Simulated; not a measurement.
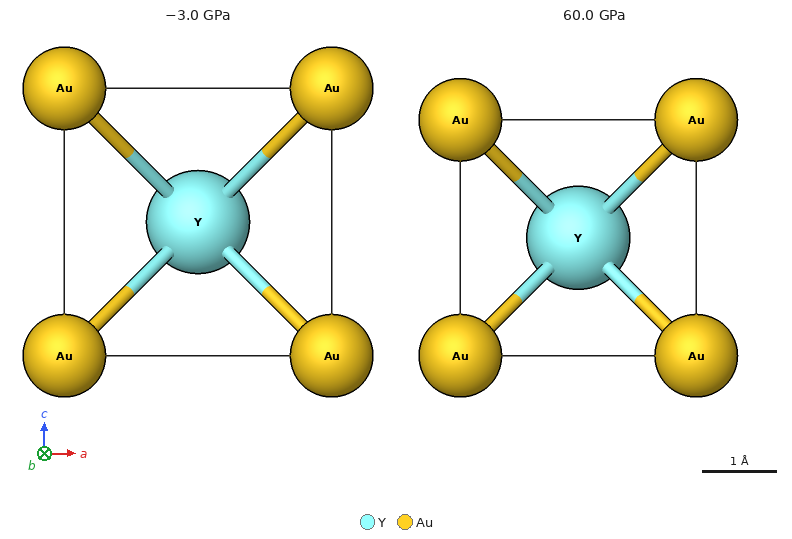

Solid YAu (set up in Pm-3m), relaxed (cell and atoms) at several target pressures. The picture shows the first and the last member. The picture is a ball-and-stick view of the cell of the calculation, seen along the b axis.

Computed with an electronic-structure code: DFT PBE, scalar-relativistic, plane waves, PAW. (plane-wave cutoff 420 eV; k-point mesh 12 × 12 × 12 at −3.0 to 30.0, 14 × 14 × 14 at 60.0 GPa; occupations gaussian; smearing width 0.1 eV; no spin polarisation; cell and atoms relaxed; force threshold 0.008 eV/Å)

```csv
pressure (GPa),volume (Å³/atom),a (Å)
−3.0,24.315,3.650
0.0,23.415,3.604
3.0,22.673,3.566
8.0,?,?
15.0,20.565,3.452
30.0,18.867,3.354
60.0,16.708,3.221
```

Q: One row is withheld. What does the calculation give there?

A: Murnaghan's form V = V₀(1 + B′P/B₀)^(−1/B′), with V₀ = 23.415 Å³ from the row at zero pressure, fits the other rows with B₀ = 89.3 GPa and B′ = 3.73 (largest miss 0.044 Å³). At 8.0 GPa it gives 23.415 × (1 + 3.73 × 8.0/89.3)^(−1/3.73) = 21.673 Å³ per atom. The calculation gives 21.666 Å³/atom (a = 3.512 Å). The estimate is 0.007 Å³/atom too high. From the first member to the last: Y–Y 3.650 → 3.221 Å, Au–Y 3.161 → 2.789 Å.

The whole series:

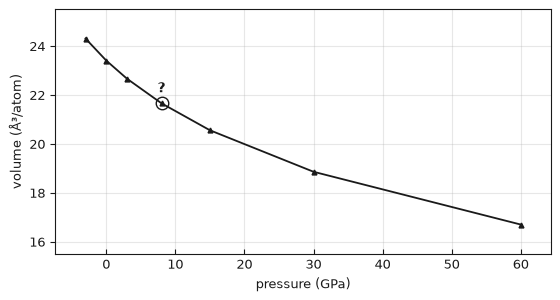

Run times: 7 of the runs behind this (inputs of 2 atoms) took 13 to 49 s of wall time each (median 14 s), on one thread of Intel Xeon at 2.5 GHz (Skylake/Cascade Lake), where recorded. For example: PBE cell relaxation, 49 s. Some hosts were shared, and the program was a development build.
